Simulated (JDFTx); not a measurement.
## Tc: 7 runs along one coordinate

System: Tc (P6₃/mmc, 2 atoms in the cell).
Method: Kohn-Sham DFT of a periodic cell, PBE, PseudoDojo-SR-PBE-0.5-standard, no spin polarisation (JDFTx 1.7.0 (patched build)).

The 7 runs differ only in the geometry, by an even scaling of the cell at fixed fractional positions. The structure derives from an entry of the Crystallography Open Database.

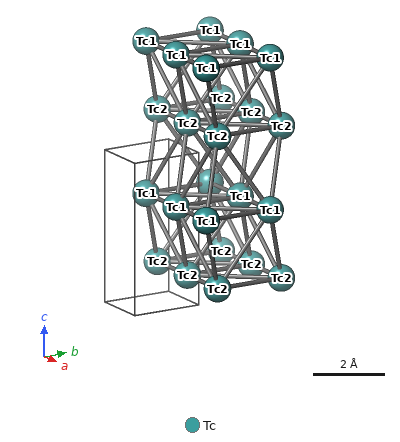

Figure 1. The structure of run 4 (ball-and-stick view of the cell of the calculation, repeated 3 × 2 × 2, seen slightly off an axis; atoms are numbered from 1 in the order of the input).

**Input of run 4**
```
lattice \
    5.1778495815    -2.5889247907     0.0000000000 \
    0.0000000000     4.4841492746     0.0000000000 \
    0.0000000000     0.0000000000     8.3110154961
coords-type Lattice
ion Tc     0.6666666667     0.3333333333     0.7500000000 1
ion Tc     0.3333333333     0.6666666667     0.2500000000 1

ion-species pseudo/Tc.upf
elec-cutoff 42 336
elec-ex-corr gga-PBE
kpoint-folding 11 11 6
elec-smearing Fermi 0.0018374661
elec-n-bands 22
electronic-SCF nIterations 100 energyDiffThreshold 1e-09
electronic-minimize nIterations 30 energyDiffThreshold 1e-7
forces-output-coords Cartesian

dump-name run.$VAR
dump End Ecomponents EigStats BandEigs Kpoints Forces Stress
```

Command:
```bash
jdftx -c 1 -i Tc.in -o Tc.out
```

Run 5 differs from it as follows:
```diff
-    5.1778495815    -2.5889247907     0.0000000000 \
-    0.0000000000     4.4841492746     0.0000000000 \
-    0.0000000000     0.0000000000     8.3110154961
+    5.2121409754    -2.6060704877     0.0000000000 \
+    0.0000000000     4.5138464928     0.0000000000 \
+    0.0000000000     0.0000000000     8.3660569378
```

**Results, with one run withheld**

| run | volume per atom (Å³) | free energy per atom, from the lowest run given (meV) | pressure (GPa) |
| --- | --- | --- | --- |
| 1 | 13.440 | 74.05 | 25.49 |
| 2 | 13.726 | 35.93 | 17.27 |
| 3 | 14.011 | 11.72 | 9.89 |
| 4 | 14.297 | 0.00 | 3.27 |
| 5 | 14.583 | ? | ? |
| 6 | 14.869 | 9.03 | −8.01 |
| 7 | 15.155 | 27.57 | −12.78 |

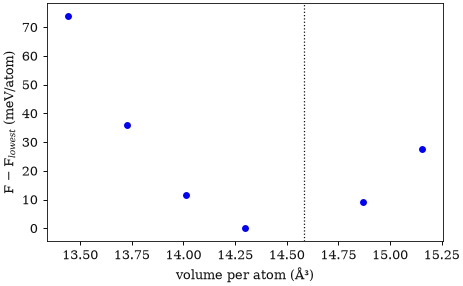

Figure 2. Free energy per atom of the runs given; the dotted line marks run 5.

What should run 5 give?

A cubic polynomial in V^(−2/3) (the Birch–Murnaghan form), fitted to the 6 runs given, misses them by at most 0.03 meV per atom. With x = V^(−2/3) − 0.17031 Å⁻², it reads F = 1.7677 + 3801.7 x + 1.0765e+06 x² + 1.5571e+06 x³ (meV per atom). At run 5 it gives −0.52 meV per atom, and the run itself gives −0.51. The slope of the fit gives a pressure −dF/dV of −2.63 GPa there, and the run prints −2.68 GPa. The two needn't agree exactly: the fit is approximate, and the printed stress carries an error of its own. The fit has its minimum at 14.453 Å³ per atom, where V d²F/dV² gives 299 GPa. Cell shape and fractional positions are held, so this is the stiffness under even scaling; the relaxed bulk modulus wasn't computed.

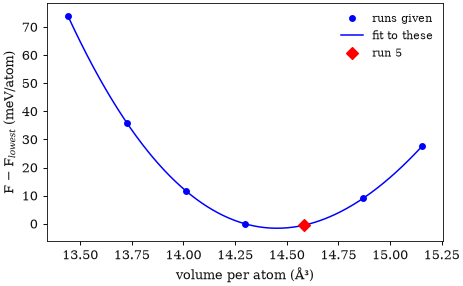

Figure 3. The fit and the withheld run.

**Some lines of the output (run 5)**
```
[...]
unit cell volume = 196.827
     Etot =     -162.2773766731836531
        F =     -162.2780139954378171
	HOMO-LUMO gap: +0.000719
	Optical gap  : +0.003401 at state 24 ( [ +0.090909 +0.090909 +0.000000 ] spin 0 )
```

Cost: 7 timed runs behind this (PBE equation of state; inputs of 2 atoms) took 82 to 92 s of wall time each (median 86 s), on one thread of Arm Neoverse V2. The hosts were shared, so the times are rough.
